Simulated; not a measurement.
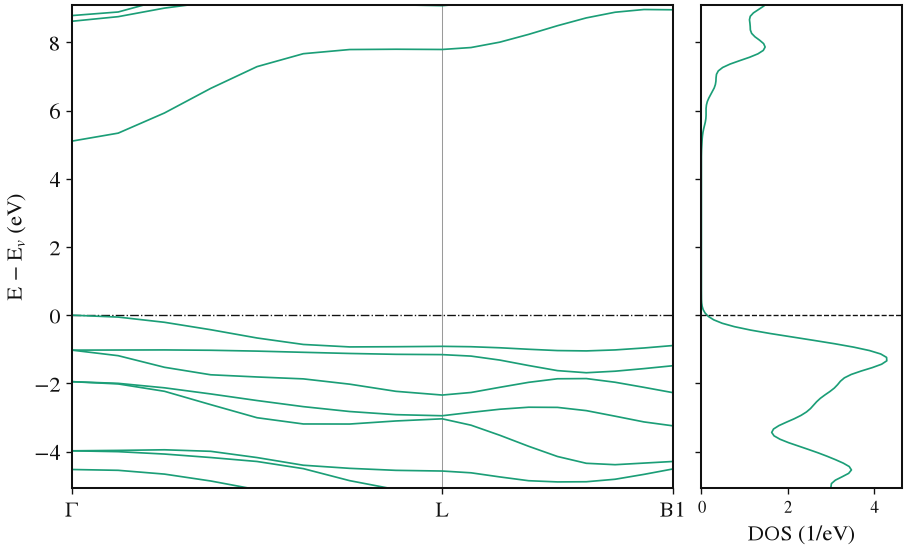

Band structure and density of states. Energies are counted from the top of the valence band. The DOS curve is built from the levels of the k mesh with Gaussians 0.55 eV wide, which also blur the band edges; ripples of that width can come from the mesh.

Q: Which system does the plot belong to?
A. HfO2, space group P2_12_12 (No. 18), 12 atoms in the cell (a = 5.08 Å, b = 5.16 Å, c = 4.89 Å, α = 90.00°, β = 90.00°, γ = 90.00°); PBE
B. Al2O3, space group R3m (No. 160), 5 atoms in the primitive cell (a = 3.002 Å, c = 17.300 Å (hexagonal axes)); r2SCAN
C. Eu2O3, space group P-3m1, 5 atoms in the cell (a = 3.788 Å, c = 5.821 Å (hexagonal axes)); PBEsol

A: B. An insulator. The gap along this path is 5.10 eV and direct: both edges lie at Γ. The top valence level at Γ is a single band, not degenerate (spin aside). The top valence band spans 1.0 eV and the lowest conduction band 3.9 eV.

Method: r2SCAN, all-electron LAPW, no spin polarisation, no spin-orbit coupling, 10×10×10 k mesh, Fermi-Dirac smearing of 0.05 eV.

LDA, GGA and most meta-GGA functionals understate gaps. The usual form of Al2O3 is corundum. In reduced coordinates of the cell that was run, L is (0.5, 0, 0) and B1 is (0.5, 0.182, −0.182).

Wall-clock times: r2SCAN band structure (5 atoms), 19 s on 4 threads of Intel Xeon 6975P-C (Granite Rapids); PBEsol band structure (5 atoms), 29 s on 2 threads of Arm Neoverse V1; PBE band structure (12 atoms), 58 s on 4 threads of Arm Neoverse V1. Each time covers all that its run computed. The hosts were shared with other jobs. The program was a development build.
